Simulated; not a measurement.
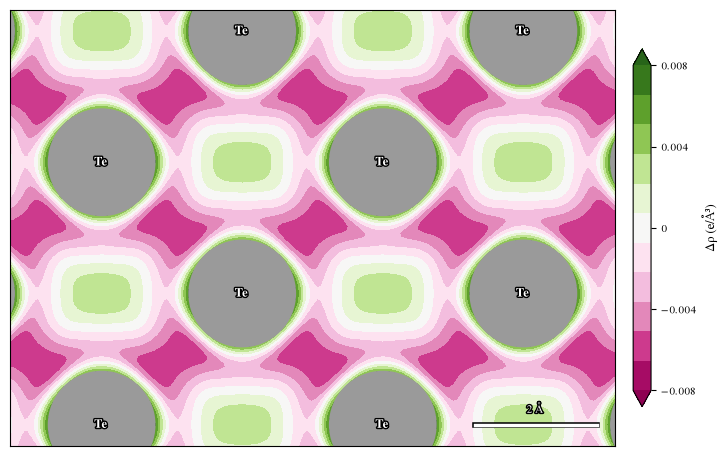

Te: difference of two self-consistent densities at the same geometry, ρ(PBEsol) − ρ(r2SCAN), on the (011̄) plane of the conventional cell. Grey discs cover the cores, where the PAW densities can't be compared. Cores are masked to 0.9 Å (Te).

Space group R-3m. No gap opens at this level; semilocal functionals can close small gaps. Spin-orbit coupling, left out here, splits and shifts the levels of such heavy elements, by tenths of an eV up to several eV. The cell comes from a database of computed structures, not from a measurement.

Both runs: unnamed code, scalar-relativistic, plane waves and PAW, cutoffs of 420 and 500 eV, same k-points and PAW files (made with PBE).

> How does the change of level move the electrons?

Against r2SCAN, and outside the masked cores, the largest gain lies at the edge of the masked core of Te, and the largest loss, 0.006 e/Å³, lies 1.2 Å from a tellurium nucleus.
At this volume the pressure is 2 GPa with r2SCAN and 0 GPa with PBEsol.

Run times: 9.6 s (PBEsol) and 15 s (base cell), on 1 thread of Arm Neoverse N1 (shared host).
